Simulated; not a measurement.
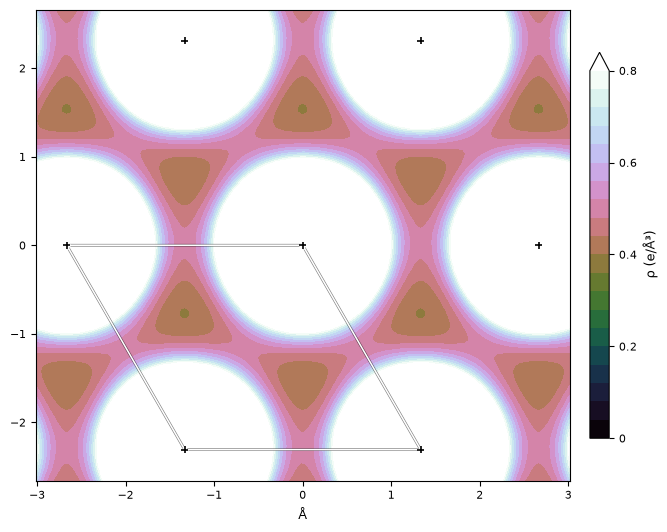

The valence charge density (pseudo) on a plane through atoms (crosses mark nuclei in the plane).

All numbers below come from DFT PBEsol, scalar-relativistic, plane waves, PAW.

Candidates:
A. Re, a = 2.67 Å, b = 2.67 Å, c = 4.31 Å, α = 90.00°, β = 90.00°, γ = 120.00°. Space group P6₃/mmc; changed on purpose from its base cell (volume × 0.91, shape and atoms relaxed); computed pressure about 45 GPa in this cell; computed without spin polarisation.
B. Te₂Au, a = 4.13 Å, b = 4.13 Å, c = 5.03 Å, α = 90.00°, β = 90.00°, γ = 120.00°. Space group P-3m1; computed pressure about 2 GPa in this cell; computed without spin polarisation.
C. ZrGa₃, a = 3.86 Å, b = 3.86 Å, c = 9.22 Å, α = 90.00°, β = 90.00°, γ = 90.00°. Space group I4/mmm; changed on purpose from its base cell (strain along c alone, the other axes held, atoms relaxed: +2.0 %).

Question: Which candidate gave the map?

Answer: Candidate A: Re on the (001) plane of the conventional cell, which holds Re. Re–Re (2.67 Å): ρ is about 0.49 e/Å³ halfway.

Run times: 3 timed runs behind this (inputs of 2 to 8 atoms) took 34 s to 2.3 min of wall time each, on one thread of Arm Neoverse V2 or Intel Xeon at 2.5 GHz (Skylake/Cascade Lake). The hosts were shared, so the times are rough. The program was a development build.
